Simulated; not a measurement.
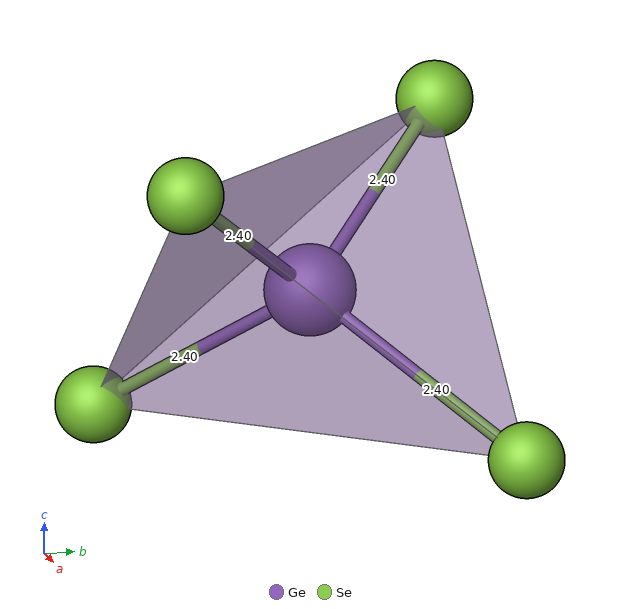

Coordination of Ge in GeSe2 (I-42d); bond lengths in Å. Shape measures S are computed against regular polyhedra or, for capped shapes, the nearer of the equal-edge and equal-bond forms. Source: coordinates from a relaxation with the program, DFT PBE, scalar-relativistic, plane waves, PAW.

Question: Name the coordination polyhedron and say how regular it is.

Answer: GeSe4: a slightly distorted tetrahedron (coordination number 4, S = 0.74; next best see-saw, S = 6.9).

Question: Estimate τ4 from the two largest angles.

Answer: The largest angles are 119.3° and 119.3°, so τ4 = 0.86 (1 for a tetrahedron, 0 for a square plane).

Question: Does the central atom sit at the centroid of its ligands?

Answer: Yes, to within 0.01 Å; the site symmetry is -4.

Run time: a run of the PBE cell relaxation behind this (6 atoms in its input) needed 38 s on 4 threads of Arm Neoverse V1, with a peak memory of 0.67 GiB. The host was shared, and the program was a development build.
